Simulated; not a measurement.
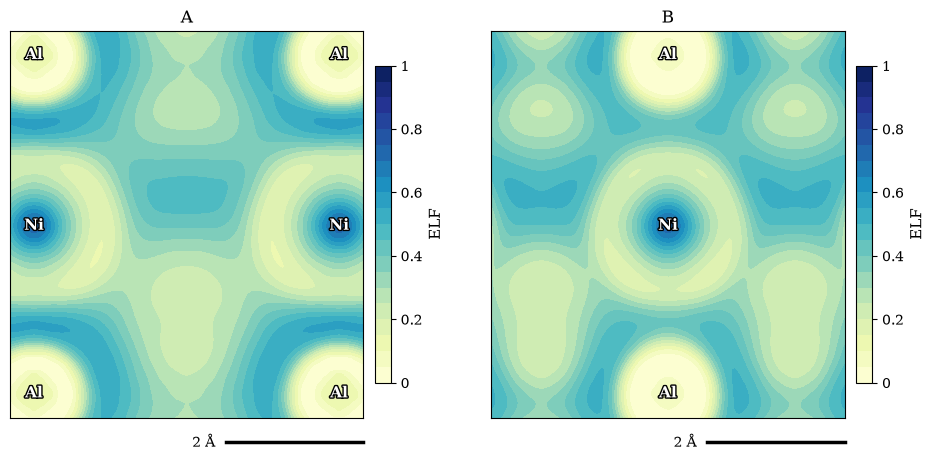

AlNi$_{2}$. The electron localisation function of two cells that differ in size and shape, on the (100) plane of each (indices in the axes of the calculation cell), at one length scale and on one colour scale: A has 13.9 Å³ an atom and B 9.6.

Space group P-3m1; a cell that goes back to a database of computed crystals (as listed there, or changed since), not necessarily the ambient phase; computed without spin polarisation.

Level of theory: DFT r2SCAN, scalar-relativistic, plane waves, PAW.

### What does the compression do to the bonding and the properties?

From the larger cell to the smaller, one Al–Ni contact goes from 2.43 to 2.43 Å, the ELF there from 0.40 to 0.35; the pressure goes from −24 to 44 GPa.

Of two timed runs behind this (r2SCAN single point; inputs of 6 atoms), the shorter needed 97 s of wall time and the longer 2 min, on one thread of Intel Xeon Platinum 8259CL (Skylake/Cascade Lake). The hosts were shared, and the program was a development build.
